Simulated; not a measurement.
Structure data:

```cif
data_structure
_symmetry_space_group_name_H-M 'P 1'
_symmetry_Int_Tables_number 1
_cell_length_a 4.0207
_cell_length_b 4.0207
_cell_length_c 4.0207
_cell_angle_alpha 90.000
_cell_angle_beta 90.000
_cell_angle_gamma 90.000
_cell_volume 65.00
loop_
_atom_site_label
_atom_site_type_symbol
_atom_site_fract_x
_atom_site_fract_y
_atom_site_fract_z
_atom_site_occupancy
Er1 Er 0.00000 0.00000 0.00000 1
Er2 Er 0.50000 0.50000 0.50000 1
```

**Characterise the structure given above.**

The element is erbium. It belongs to space group Im-3m (No. 229) and has a body-centred cubic lattice. The prototype is body-centred cubic (W type). The cell holds two atoms. Er bonds to eight Er in a cubic arrangement at 3.48 Å. The bonds build a three-dimensional framework.

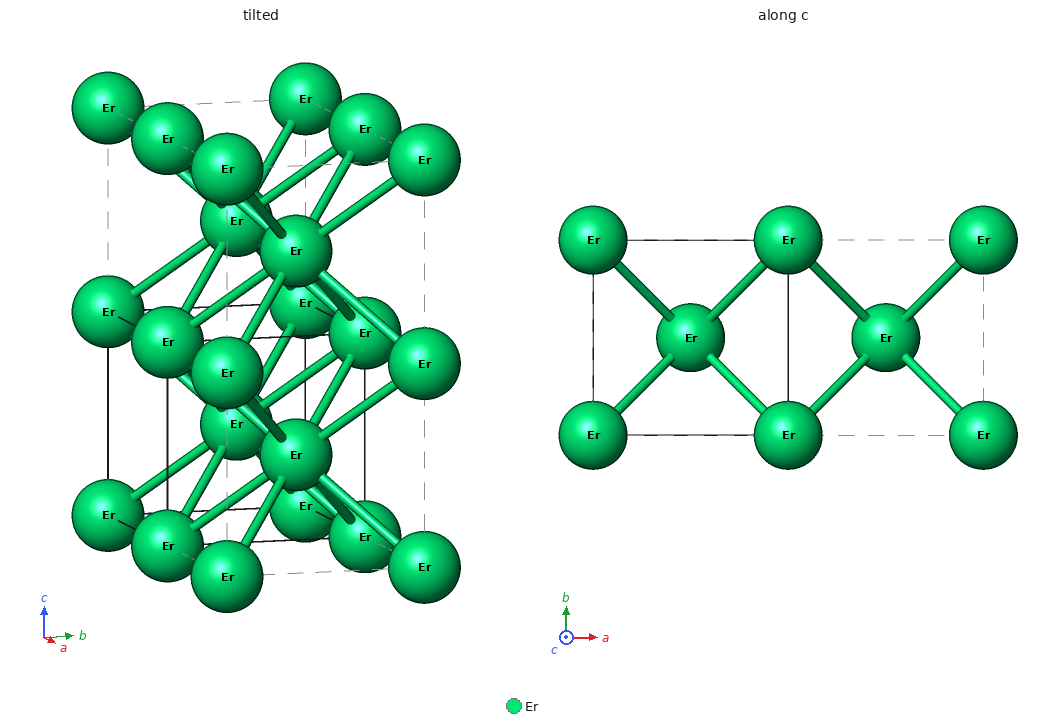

View slightly off an axis and along the c axis, drawn as a ball-and-stick model. A 2×1×2 array of cells is drawn; the conventional unit cell has the solid edges. Colours: erbium green.

The starting point was a structure listed in the Materials Project. The cell was then strained or its atoms displaced on purpose. It went into a calculation with the program.

Time and hardware: the run behind this took 72 s of wall time on one thread (processor not recorded). The program was a development build.
